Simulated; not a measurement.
**Geometry relaxation, with input and output: TaN (part 2 of 2)**

TaN (Fm-3m, 2 atoms in the cell); DFT PBEsol, scalar-relativistic, plane waves, PAW, no spin polarisation; cutoff 420 eV, 16×16×16 k-mesh, Gaussian smearing of 0.1 eV. The structure derives from an entry of the Crystallography Open Database.

Geometry of the input (Å; fractional positions):
```
0.0000  2.1790  2.1790
2.1790  0.0000  2.1790
2.1790  2.1790  0.0000
Ta 0.5000  0.5000  0.5000
N  0.0000  0.0000  0.0000
```

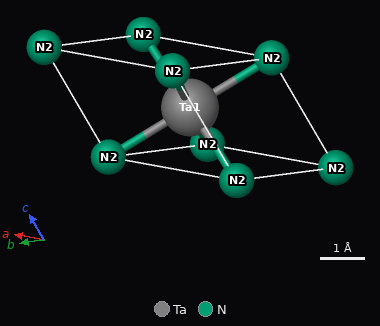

Figure 1. The geometry at step 3 of the log (ball-and-stick view of the cell of the calculation, seen at an oblique angle; atoms are numbered from 1 in the order of the input).

```
basis re-selected at this cell: Δ(F+E_penalty+E_count) = -8.783e-4 eV, ΔP = +0.067 GPa vs the last step (what re-selecting the basis moved, of the pressure what is left beyond the Pulay correction that the steps carried, after the strain that the cell walked since its last selection, with what the two solves' SCF thresholds leave and, on support functions, any second-order correction that the steps lacked; it is no measure of the basis error at this ecutwfc). This SCF's stress stands 3.37e-2 GPa from its target on what of the cell is left free (relax.cell.stress_tol is 5.00e-2 GPa) and its largest allowed force component is 3.16e-29 eV/Å (relax.f_tol is 5.00e-3 eV/Å): within both
SCF converged after 8 iterations
Free energy (F): -10187.058456 eV
Harris-Foulkes:  -10187.058456 eV  (|F-HF|=1.82e-12)
Internal energy: -10187.052835 eV  (E = F + TS)
E sigma→0 (E₀):  -10187.055645 eV
Entropy (-TS):   -0.005621 eV (-2.811 meV/atom)
Fermi energy:    21.876856 eV
--- Per-component energies (eV) ---
  E_band       = -40.866275
  E_kinetic    = 501.630251
  E_local      = -574.545222  (includes V_loc(G=0)·N_el)
  E_nonlocal   = 62.964267
  E_hartree    = 193.318407
  E_xc         = -278.427160
  E_vxc        = -282.382606  (∫ρ·V_xc dr)
  E_paw        = -8395.601560  (= ΣΔE_a)
  E_vpaw       = -135.170018  (= ΣTr[D̂ρ^β])
  E_aug_tail   = 0.000239  (compensation charges beyond the density's cutoff)
  E_ewald      = -1696.633802
  E_core_change = 0.241745  (= ΣΔE_core)
  E_smearing   = -0.005621  (= −TS)
  E_closure    = -0.000000  (closes the sum)
  Σ components = -10187.058456   (vs F -10187.058456, Δ=0.00e0)
--- Forces (eV/Å), atoms counted from 1 ---
  atom   1  Ta    -0.00000000     0.00000000    -0.00000000
  atom   2  N      0.00000000    -0.00000000     0.00000000
  max |Σ_I F_I| component: 4.63e-29 eV/Å
--- Stress (GPa, compression-positive) ---
        0.033686      -0.000000      -0.000000
       -0.000000       0.033686      -0.000000
       -0.000000      -0.000000       0.033686
  P = ⅓ Tr σ = 0.0337 GPa (0.337 kbar)
--- Band table (eV; the first three rows and the last of 145) ---
  k-point 0: bands = ["-47.4923", "-13.7372", "-13.7372", "-13.7372", "2.9752", "18.0467", "18.0467", "18.0467", "19.7245", "19.7245", "19.7245", "21.9325", "21.9325", "23.5397", "31.0245", "46.2821", "46.2821"]
  k-point 1: bands = ["-47.4900", "-13.7749", "-13.7405", "-13.7405", "3.0733", "17.5247", "17.6935", "17.6935", "19.8871", "19.8871", "19.9617", "22.3362", "22.3362", "23.8298", "31.3234", "44.7001", "45.5038"]
  k-point 2: bands = ["-47.4834", "-13.8811", "-13.7500", "-13.7500", "3.3568", "16.4729", "16.9674", "16.9674", "20.2634", "20.2634", "20.3096", "23.3142", "23.3142", "24.5711", "32.1537", "42.4245", "43.8226"]
  k-point 144: bands = ["-47.4106", "-14.2812", "-14.2812", "-14.0686", "4.9358", "14.3321", "15.0416", "15.0416", "21.6973", "21.6973", "25.5657", "26.1024", "26.5107", "31.9861", "33.9282", "33.9282", "37.2368"]
--- Relaxed structure (3 steps of the walk, 3 accepted, 1 SCFs on fresh bases) ---
  F+E_penalty+E_count = -10187.05845575 eV   max|allowed force component| = 3.155e-29 eV/Å   (the final SCF, on the basis selected at the relaxed cell)
  cell:  # Å, volume = 20.9450 Å³
    - [-1.7133188460611425e-33, 2.187844701399362, 2.187844701399362]
    - [2.187844701399362, -5.2227563337179825e-34, 2.187844701399362]
    - [2.187844701399362, 2.187844701399362, 3.120915370148549e-34]
  atoms:
    - { symbol: Ta, position: [0.5000000000000001, 0.5000000000000001, 0.5000000000000001] }
    - { symbol: N, position: [4.3157204253911235e-37, -8.056011460593398e-37, -4.603435120419083e-37] }
```

Trajectory as extended XYZ (Å, eV, eV/Å), 4 frames, from step=1 to step=4
```
2
Lattice="0.0000 2.1790 2.1790 2.1790 0.0000 2.1790 2.1790 2.1790 0.0000" Properties=species:S:1:pos:R:3:forces:R:3 step=1 energy=-10187.05493 pressure_GPa=4.49
Ta    2.1790    2.1790    2.1790    0.0000   0.0000   0.0000
N     0.0000    0.0000    0.0000    0.0000   0.0000   0.0000
2
Lattice="0.0000 2.1912 2.1912 2.1912 0.0000 2.1912 2.1912 2.1912 0.0000" Properties=species:S:1:pos:R:3:forces:R:3 step=2 energy=-10187.05676 pressure_GPa=-1.67
Ta    2.1912    2.1912    2.1912    0.0000   0.0000   0.0000
N     0.0000    0.0000    0.0000    0.0000   0.0000   0.0000
2
Lattice="0.0000 2.1878 2.1878 2.1878 0.0000 2.1878 2.1878 2.1878 0.0000" Properties=species:S:1:pos:R:3:forces:R:3 step=3 energy=-10187.05758 pressure_GPa=-0.03
Ta    2.1878    2.1878    2.1878    0.0000   0.0000   0.0000
N     0.0000    0.0000    0.0000    0.0000   0.0000   0.0000
2
Lattice="0.0000 2.1878 2.1878 2.1878 0.0000 2.1878 2.1878 2.1878 0.0000" Properties=species:S:1:pos:R:3:forces:R:3 step=4 energy=-10187.05846 pressure_GPa=0.03
Ta    2.1878    2.1878    2.1878    0.0000   0.0000   0.0000
N     0.0000    0.0000    0.0000    0.0000   0.0000   0.0000
```

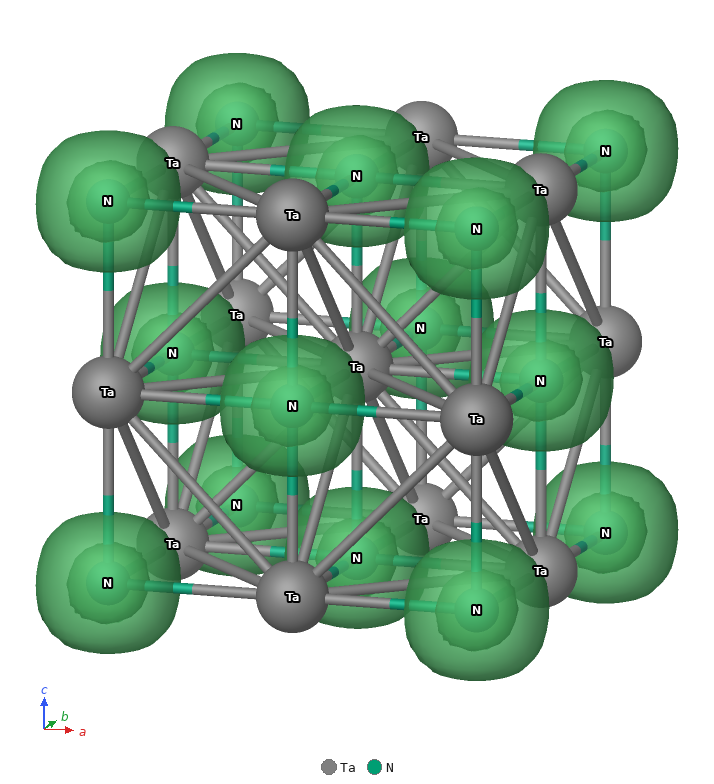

Figure 2. Isosurface of the electron localisation function at 0.7 (green), seen slightly off an axis. Core shells and regions of very low density are left out. Sticks mark near contacts. The outline is the cell set on symmetry axes. Values along some short contacts: Ta–N (2.19 Å): the ELF is about 0.15 at the midpoint; a polar contact without a shared pair, in a metal. Ta–Ta (3.09 Å): the ELF is about 0.20 at the midpoint (no shared electron pair). In a PAW calculation such maps are meaningful between the atoms, not at the nuclei.

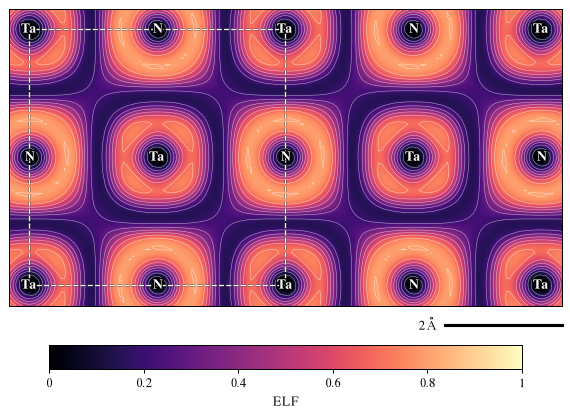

Figure 3. ELF on the (100) plane of the conventional cell. Ta–N (2.19 Å): the ELF is about 0.15 at the midpoint; no shared pair; the contact is polar. Ta–Ta (3.09 Å): the ELF is about 0.20 at the midpoint; no shared electron pair. The strong features right at Ta lie inside the PAW spheres (semicore, d or f shells) and say nothing about bonding.

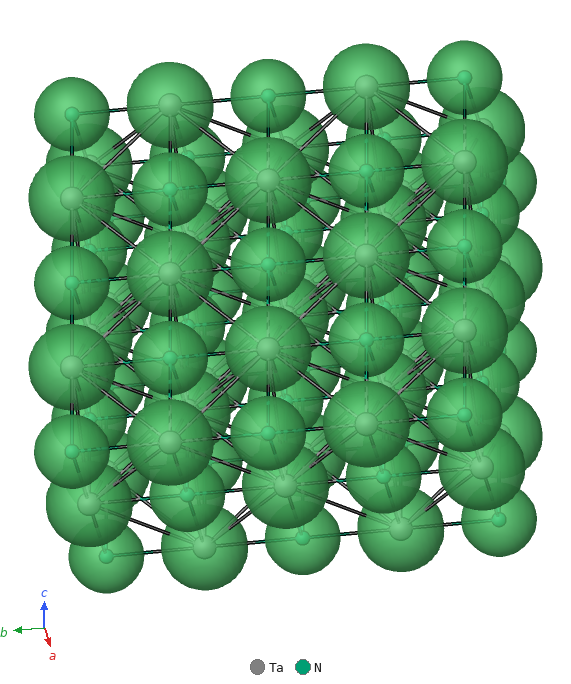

Figure 4. Isosurface of the valence charge density (pseudo) at 0.8 e/Å³ (green), seen at an oblique angle. Sticks mark near contacts. The outline is the cell set on symmetry axes. At this value the density breaks into separate islands; it holds about 70 % of the electrons treated as valence (semicore included). It is pinched off along the Ta–N (2.19 Å) and Ta–Ta (3.09 Å) contacts. On the grid the lowest density along these lines, outside the cores, is 0.55 e/Å³ (Ta–N, 2.19 Å) and 0.24 e/Å³ (Ta–Ta, 3.09 Å).

Key numbers

```tsv
quantity	value
outcome	converged
space group (tolerance 0.01 Å)	Fm-3m (225)
electrons treated	18
free energy	−10187.0585 eV
Fermi energy	21.877 eV
gap on the k-point mesh	none (metallic)
pressure	0.03 GPa
final volume	20.94 Å³
largest force (length of the vector) at the end	under 0.001 eV/Å
final cell	a = 3.094 Å, b = 3.094 Å, c = 3.094 Å, α = 60.00°, β = 60.00°, γ = 60.00°
hardware	1 thread of Intel Xeon Gold (Sapphire Rapids), 64 GiB of memory available, shared host
wall time	7.2 s
peak memory	0.46 GiB
```

Notes

Spin–orbit coupling is left out, which matters for Ta.
